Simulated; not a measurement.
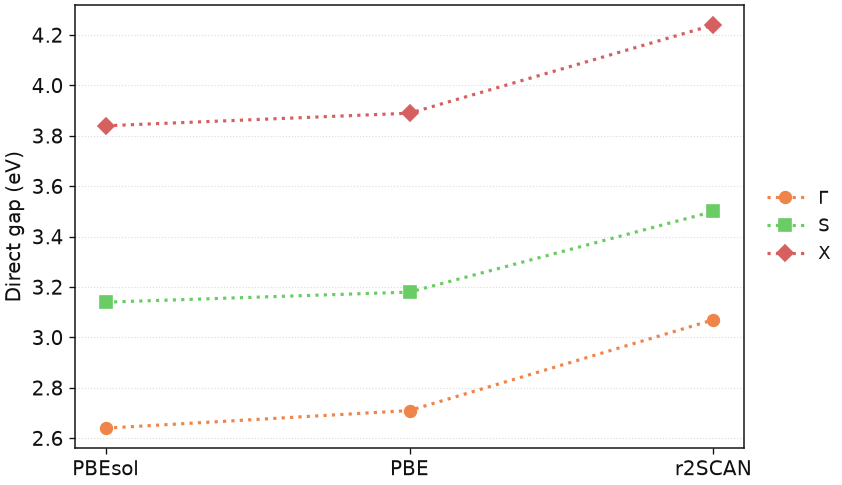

Direct gap at each named k point, by several methods on one cell of SnO, space group Pmn2_1 (No. 31), 4 atoms in the cell, volume scaled by a factor 0.96; a = 3.31 Å, b = 5.60 Å, c = 4.16 Å, α = 90.00°, β = 90.00°, γ = 90.00°. All runs are without spin-orbit coupling and carry no moments. In reduced coordinates of the cell that was run, S is (−0.5, 0, −0.5) and X is (−0.5, 0, 0). The cell is at 4 GPa in PBE. The smallest gap is indirect or lies off these points.

Does r2SCAN open these direct gaps by one amount over PBE?

Answer. The shifts are +0.36 eV at Γ, +0.32 eV at S and +0.35 eV at X, and at points that aren't plotted +0.48 eV (Y): over the named points that both runs hold, a spread of 0.16 eV on a mean of 0.38 eV, so one shift doesn't describe them.

How do the methods rank at Γ?

Answer. From low to high: PBEsol 2.64, PBE 2.71, r2SCAN 3.07 eV.

```
method  program  Γ (eV)  S (eV)  X (eV)
PBEsol  unnamed    2.64    3.14    3.84
   PBE  unnamed    2.71    3.18    3.89
r2SCAN  unnamed    3.07    3.50    4.24
```

Settings. PBEsol: built-in PAW, 8×5×6 k mesh, 420 eV cutoff, Fermi-Dirac smearing of 0.05 eV. PBE: built-in PAW, 8×5×6 k mesh, 420 eV cutoff, Fermi-Dirac smearing of 0.05 eV. r2SCAN: built-in PAW, 8×5×6 k mesh, 500 eV cutoff, Fermi-Dirac smearing of 0.05 eV.

These are three of the 4 methods that were run on this cell. LDA, GGA and most meta-GGA functionals understate gaps. The usual form of SnO is litharge (tetragonal). PBEsol and r2SCAN: the PAW data sets were made with another functional. Over all k points computed the smallest gap is 1.38 eV in PBEsol, 1.45 eV in PBE and 1.75 eV in r2SCAN, and a mesh with an odd division can miss a smaller one. In reduced coordinates of the cell that was run, Y is (0, 0, −0.5).

Wall time of the runs with 4 atoms in the input: PBE single point, 3.5 s on 2 threads of Arm Neoverse V2; PBEsol single point, 5.1 s on one thread of Intel Xeon at 2.3 GHz; r2SCAN single point, 15 s on 2 threads of Arm Neoverse V2. Launch command of the longest: `dft run input.yaml --threads 2 --pin off --max-ram 5632MiB --backend cpu --events-out ev --progress --plain --runs-dir out`. This isn't a like-for-like benchmark. The hosts were shared, so the times are rough. The program was a development build.
